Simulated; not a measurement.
**Band-structure calculation of YIr2Si2**

YIr2Si2 (I4/mmm, 5 atoms in the cell), computed with DFT LDA, scalar-relativistic, plane waves, PAW, no spin polarisation.

The structure derives from an entry of the Crystallography Open Database. Figures and captions count atoms from 1; the log counts them from 0 in places.

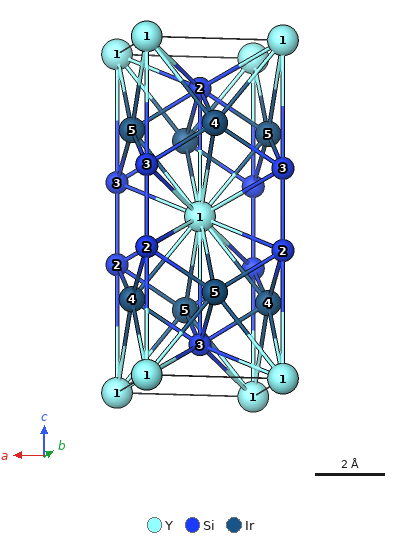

**Figure 1.** The structure as given in the input (ball-and-stick view of the cell 2 times as large as that of the calculation, set on its symmetry axes, seen at an oblique angle; atoms are numbered from 1 in the order of the input).

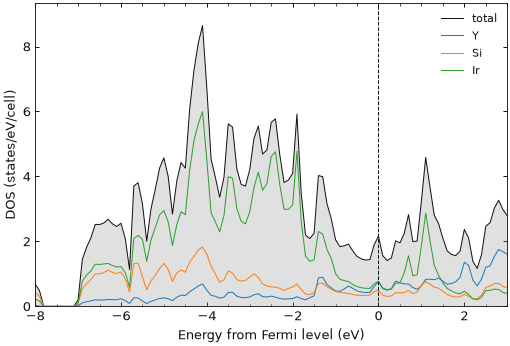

**Figure 2.** Density of states (projected on Löwdin-orthogonalised atomic shells), with energies from the Fermi level. There are states at the Fermi level: a metal at this level of theory.

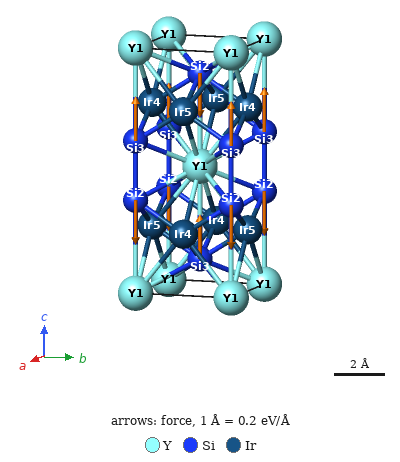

**Figure 3.** Forces on the atoms as orange arrows (ball-and-stick view of the cell 2 times as large as that of the calculation, set on its symmetry axes, seen slightly off an axis; atoms are numbered from 1 in the order of the input). The largest act on Si2, Si3 (0.36 eV/Å). The geometry is not a stationary point of this energy.

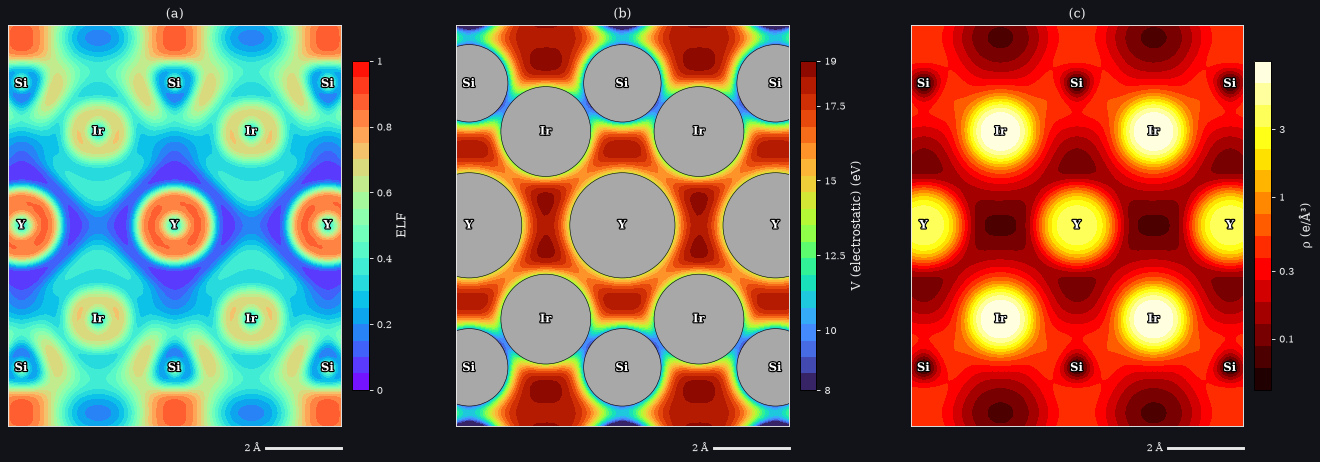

**Figure 4.** (a) electron localisation function; (b) electrostatic potential (local pseudopotential plus Hartree) felt by an electron; (c) valence charge density (pseudo) on the (100) plane of the conventional cell. Grey discs, where drawn, cover atomic cores. The section cuts through Y, Si and Ir sites. Si–Ir (2.41 Å): ρ at the midpoint is about 0.62 e/Å³; the ELF is about 0.45 at the midpoint. Y–Ir (3.22 Å): ρ at the midpoint is about 0.18 e/Å³; the ELF is about 0.25 at the midpoint (no shared electron pair). Away from the nuclei the density in this plane falls to 0.08 e/Å³ at its lowest. The strong features right at Y and Ir lie inside the PAW spheres (semicore, d or f shells) and say nothing about bonding. Outside the cores the potential energy rises away from the atoms and is highest about 1.8 Å from the nearest atoms; outside the discs it spans about 10 eV, and its zero is arbitrary. The plotted fields are those of the smooth pseudo-waves, so they aren't physical inside the PAW spheres.

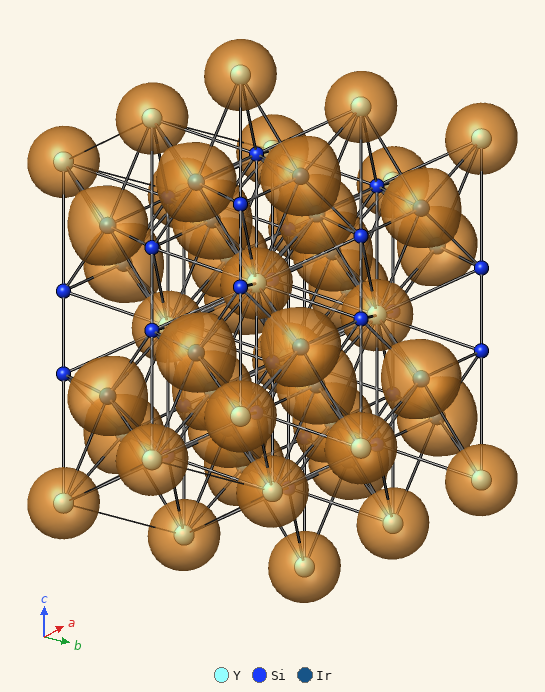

**Figure 5.** Isosurface of the valence charge density (pseudo) at 0.6 e/Å³ (orange), seen at an oblique angle. Sticks mark near contacts. The outline is the cell set on symmetry axes. At this value the density breaks into separate islands; it holds about 65 % of the electrons treated as valence (semicore included). It is pinched off along the Si–Ir (2.41 Å), Si–Si (2.43 Å), Y–Si (3.13 Å) and Y–Ir (3.22 Å) contacts. On the grid the lowest density along these lines, outside the cores, is 0.49 e/Å³ (Si–Ir, 2.41 Å), 0.48 e/Å³ (Si–Si, 2.43 Å), 0.15 e/Å³ (Y–Si, 3.13 Å) and 0.16 e/Å³ (Y–Ir, 3.22 Å).

The input and output of the run follow.

Input file:
```yaml
crystal:
  lattice:
    - [-2.0391132439, 2.0391132439, 4.9935166395]
    - [2.0391132439, -2.0391132439, 4.9935166395]
    - [2.0391132439, 2.0391132439, -4.9935166395]
  atoms:
    - { symbol: "Y", position: [0.0, 0.0, 0.0] }
    - { symbol: Si, position: [0.3785791155, 0.3785791155, 0.0] }
    - { symbol: Si, position: [0.6214208845, 0.6214208845, 0.0] }
    - { symbol: Ir, position: [0.75, 0.25, 0.5] }
    - { symbol: Ir, position: [0.25, 0.75, 0.5] }
basis:
  ecutwfc: 420
kpoints:
  mp_grid: { grid: [12, 12, 12] }
  band_path:
    path:
      - [[0.0, 0.0, 0.0], [0.0, 0.0, 0.5], [0.25, 0.25, 0.25], [0.0, 0.5, 0.0], [0.0, 0.0, 0.0], [0.5, 0.5, -0.5], [0.29168787, 0.70831213, -0.29168787]]
      - [[-0.29168787, 0.29168787, 0.29168787], [0.0, 0.0, 0.0]]
      - [[0.0, 0.0, 0.5], [-0.08337574, 0.08337574, 0.5]]
      - [[0.5, 0.5, -0.08337574], [0.5, 0.5, -0.5]]
    npoints: 14
hamiltonian:
  xc: lda
scf:
  occupations: { method: gaussian, width: 0.1 }
  n_extra_bands: 12
output:
  forces: true
  stress: true
  eigenvalues: true
  populations: true
  dos: { projected: true, de: 0.02, nscf_kmesh: { grid: [18, 18, 18] } }
  bader: true
  write_density: true
  write_potential: true
  elf: true
  volumetric_format: npy
```

Run as:
```bash
dft run input.yaml --threads 1 --pin off --max-ram 2560MiB --backend cpu --events-out ev --progress --plain --runs-dir out
```

Log:
```
scf.n_extra_bands = 12 over 27 filled bands (N_el = 53.0): the run solves 39 bands
Engine: dft, aarch64-unknown-linux-gnu
Pseudopotentials: kind: paw
Pseudopotential: Y, paw, valence charge 11, recommended cutoff 420 eV (normal), Y.paw
Pseudopotential: Si, paw, valence charge 4, recommended cutoff 420 eV (normal), Si.paw
Pseudopotential: Ir, paw, valence charge 17, recommended cutoff 420 eV (normal), Ir.paw
Functional definition: SPW92
  exchange = slater_x
  correlation = pw_c
Crystal: 5 atoms, lattice volume = 83.052 Å³
Basis set: ecut = 420 eV, 1637 PW (Γ)
Bands: 39, of which v1, the nominal top of the filled ones, is band 27 counted from 1 (26 counted from 0)
Symmetry: 16 space group operations
Space group: I4/mmm (ITA 139), of the structure as read, at distance tolerance 4.4e-5 Å
k-points: 163 of 1728
Non-local potential: Y, projectors of the file, l = 0: 3, l = 1: 2, l = 2: 2, l = 3: 1
Non-local potential: Si, projectors of the file, l = 0: 2, l = 1: 2, l = 2: 2
Non-local potential: Ir, projectors of the file, l = 0: 3, l = 1: 2, l = 2: 2, l = 3: 1
PAW form: soft (Blöchl's): semilocal exchange-correlation on the pseudo side does not see the compensation charge
PAW frozen core: Y, regenerated for the run's functional, and the local potential with it (the file was generated under x = pbe(κ = 0.804, μ = 0.2195149727645171), c = pbe(β = 0.06672455060314922))
PAW frozen core: Si, regenerated for the run's functional, and the local potential with it (the file was generated under x = pbe(κ = 0.804, μ = 0.2195149727645171), c = pbe(β = 0.06672455060314922))
PAW frozen core: Ir, regenerated for the run's functional, and the local potential with it (the file was generated under x = pbe(κ = 0.804, μ = 0.2195149727645171), c = pbe(β = 0.06672455060314922))
PAW one-centre angular grid: Y, 590 points (default); XC on 64 Gauss nodes
PAW one-centre angular grid: Si, 110 points (default); XC on 64 Gauss nodes
PAW one-centre angular grid: Ir, 590 points (default); XC on 64 Gauss nodes
Initial density: superposition of atomic densities (neutral atoms: chi_scale 0, normalization atom), corrected by the library's trained network
Initial wavefunctions: pseudopotential atomic-orbital guess
Functional: x = slater, c = lda
SCF iter   1: F=—  HF=-28295.240924 eV  |F-HF|=—  |Δ(HF+E_count)|=         —  Δρ=5.91e-3  dr2=2.12e-2  ethr=1.77e-3  ⟨swp⟩=5.5  Hψ=25645  notcnv=0  defer=169
preconditioner: auto → Kerker (q_TF=auto, 2.532 Å⁻¹)  [metal: Δε(μ)=0.017 eV  Ē_g=12.019 eV  σ=0.100 eV  W_gap=0.10  n_scr=32 (ndim 8)  ℏωp=24.1 eV  f_vac=0.000  D(μ)=1.83/eV (n_scr^D=10)]
SCF iter   2: F=—  HF=-28295.239588 eV  |F-HF|=—  |Δ(HF+E_count)|=   1.34e-3  Δρ=3.23e-3  dr2=5.88e-3  ethr=4.01e-5  ⟨swp⟩=1.4  Hψ=7739  notcnv=0  defer=235
SCF iter   3: F=—  HF=-28295.238813 eV  |F-HF|=—  |Δ(HF+E_count)|=   7.75e-4  Δρ=4.18e-4  dr2=1.69e-4  ethr=1.11e-5  ⟨swp⟩=2.1  Hψ=8385  notcnv=0  defer=235
SCF iter   4: F=—  HF=-28295.238783 eV  |F-HF|=—  |Δ(HF+E_count)|=   3.00e-5  Δρ=9.32e-5  dr2=8.51e-6  ethr=3.19e-7  ⟨swp⟩=1.9  Hψ=6623  notcnv=0  defer=235
SCF iter   5: F=—  HF=-28295.238781 eV  |F-HF|=—  |Δ(HF+E_count)|=   2.26e-6  Δρ=1.50e-5  dr2=3.92e-7  ethr=1.61e-8  ⟨swp⟩=2.1  Hψ=7491  notcnv=0  defer=235
SCF iter   6: F=-28295.238781 eV  HF=-28295.238781 eV  |F-HF|=5.82e-9  |Δ(HF+E_count)|=   1.04e-7  Δρ=2.78e-6  dr2=9.55e-9  ethr=1.89e-10  ⟨swp⟩=12.7  Hψ=41144  notcnv=0
SCF 1 converged in 6 iterations: F = -28295.238781 eV  dr2 = 9.55e-9
  greatest PAW one-centre occupation: 1.000 electrons in one spin orbital (limit 2), on the Ir atom at site 4 (counted from 0), in its partial waves of l = 0
NSCF: frozen V_eff on 130 k-points
NSCF: frozen V_eff on 480 k-points
SCF converged after 6 iterations
Free energy (F): -28295.238781 eV
Harris-Foulkes:  -28295.238781 eV  (|F-HF|=5.82e-9)
Internal energy: -28295.229670 eV  (E = F + TS)
E sigma→0 (E₀):  -28295.234225 eV
Entropy (-TS):   -0.009111 eV (-1.822 meV/atom)
Fermi energy:    15.860848 eV
--- Per-component energies (eV) ---
  E_band       = -467.477457
  E_kinetic    = 1642.403314
  E_local      = -4415.733171  (includes V_loc(G=0)·N_el)
  E_nonlocal   = 264.563941
  E_hartree    = 1739.912913
  E_xc         = -819.155563
  E_vxc        = -899.143422  (∫ρ·V_xc dr)
  E_paw        = -21603.459904  (= ΣΔE_a)
  E_vpaw       = -539.396659  (= ΣTr[D̂ρ^β])
  E_aug_tail   = 0.000120  (compensation charges beyond the density's cutoff)
  E_ewald      = -5105.082772
  E_core_change = 1.321452  (= ΣΔE_core)
  E_smearing   = -0.009111  (= −TS)
  E_closure    = -0.000000  (closes the sum)
  Σ components = -28295.238781   (vs F -28295.238781, Δ=0.00e0)
--- Forces (eV/Å), atoms counted from 1 ---
  atom   1  Y     -0.00000000     0.00000000    -0.00000000
  atom   2  Si     0.00000000    -0.00000000    -0.36455780
  atom   3  Si    -0.00000000    -0.00000000     0.36455780
  atom   4  Ir     0.00000000     0.00000000     0.00000000
  atom   5  Ir    -0.00000000    -0.00000000     0.00000000
  max |Σ_I F_I| component: 1.11e-16 eV/Å
--- Stress (GPa, compression-positive) ---
       -9.308209       0.000000      -0.000000
        0.000000      -9.308209      -0.000000
       -0.000000      -0.000000      -8.251619
  P = ⅓ Tr σ = -8.9560 GPa (-89.560 kbar)
--- Band table (eV; the first three rows and the last of 163) ---
  k-point 0: bands = ["-76.5831", "-76.5640", "-33.5808", "-33.5808", "-33.3725", "-33.3725", "-33.3174", "-33.2711", "-26.5982", "-6.6600", "-6.6506", "-6.6506", "4.1318", "7.3625", "8.8064", "10.4076", "10.6009", "10.6009", "12.3857", "13.1224", "13.1224", "13.4623", "13.7313", "14.7446", "14.7446", "14.7840", "15.2317", "16.4693", "18.1478", "18.1478", "18.3965", "19.3434", "19.7896", "20.1965", "21.3742", "21.3742", "23.8226", "24.4836", "24.5664"]
  k-point 1: bands = ["-76.5824", "-76.5646", "-33.5826", "-33.5657", "-33.3884", "-33.3711", "-33.3158", "-33.2726", "-26.5976", "-6.6589", "-6.6588", "-6.6565", "4.2716", "7.4198", "8.9279", "10.3070", "10.6596", "10.6957", "12.0960", "12.7399", "13.4306", "13.4718", "13.7312", "14.4605", "14.6013", "14.6949", "15.1755", "16.6132", "17.0894", "18.4218", "18.9167", "19.6149", "20.1456", "20.6162", "20.9256", "21.9260", "23.6621", "24.0338", "24.3745"]
  k-point 2: bands = ["-76.5807", "-76.5664", "-33.5875", "-33.5243", "-33.4319", "-33.3675", "-33.3114", "-33.2767", "-26.5958", "-6.6802", "-6.6724", "-6.6556", "4.6614", "7.5711", "9.1619", "10.0995", "10.9210", "10.9642", "11.7246", "11.7996", "13.4166", "13.6200", "13.7985", "14.0038", "14.1798", "14.5908", "15.0519", "16.3234", "16.8272", "19.0848", "19.1074", "20.0454", "20.3091", "20.3151", "21.9096", "22.4745", "22.8647", "22.9413", "23.8871"]
  k-point 162: bands = ["-76.5831", "-76.5640", "-33.5808", "-33.5808", "-33.3725", "-33.3725", "-33.3180", "-33.2710", "-26.5967", "-6.6837", "-6.6480", "-6.6480", "5.2587", "5.7191", "9.1869", "10.4473", "10.5530", "10.5530", "11.5853", "12.2847", "12.7026", "12.7026", "14.8515", "15.3297", "15.3297", "15.5263", "16.4691", "17.5646", "17.9866", "19.2635", "19.3650", "19.3775", "19.3775", "20.7742", "20.7742", "21.6019", "21.6019", "21.6143", "22.0067"]
--- Löwdin populations: 5 sites ---
  site symbol       q [e]
     0      Y     10.6936
     1     Si      4.1906
     2     Si      4.1906
     3     Ir     16.6944
     4     Ir     16.6944
  spilling = 0.010123 (of n_electrons = 53.000000)
--- Bader charges: 5 sites ---
  site symbol  charge [e]  shift [e]
     0      Y      1.6428     0.0000
     1     Si      0.5730     0.0124
     2     Si      0.5730     0.0124
     3     Ir     -1.3944     0.0124
     4     Ir     -1.3944     0.0124
  estimated error of the sums over rays = 5.7e-4 e
```

File populations.tsv:
```
# site	symbol	l	j	q
# orbitals = lowdin
# n_electrons = 53.000000
# spilling = 0.010123
0	Y	0_4S	-	1.973609
0	Y	0_5S	-	0.493717
0	Y	1_4P	-	5.987432
0	Y	2_4D	-	2.238857
1	Si	0_3S	-	1.240462
1	Si	1_3P	-	2.950094
2	Si	0_3S	-	1.240462
2	Si	1_3P	-	2.950094
3	Ir	0_5S	-	1.970016
3	Ir	0_6S	-	0.654149
3	Ir	1_5P	-	5.985318
3	Ir	2_5D	-	8.084889
4	Ir	0_5S	-	1.970016
4	Ir	0_6S	-	0.654149
4	Ir	1_5P	-	5.985318
4	Ir	2_5D	-	8.084889
```

Summary:

| quantity | value |
| --- | --- |
| outcome | converged |
| space group (tolerance 0.01 Å) | I4/mmm (139) |
| electrons treated | 53 |
| free energy | −28295.2388 eV |
| Fermi energy | 15.861 eV |
| gap on the k-point mesh | none (metallic) |
| pressure | −8.96 GPa |
| largest force (length of the vector) | 0.365 eV/Å |
| hardware | 1 thread of Arm Neoverse V1, 24 GiB of memory available, shared host |
| wall time | 2.4 min |
| peak memory | 1 GiB |

Spin–orbit coupling is left out, which matters for Ir. The cell is under a tension of 9.0 GPa at this level, so it is not at its volume of zero pressure.
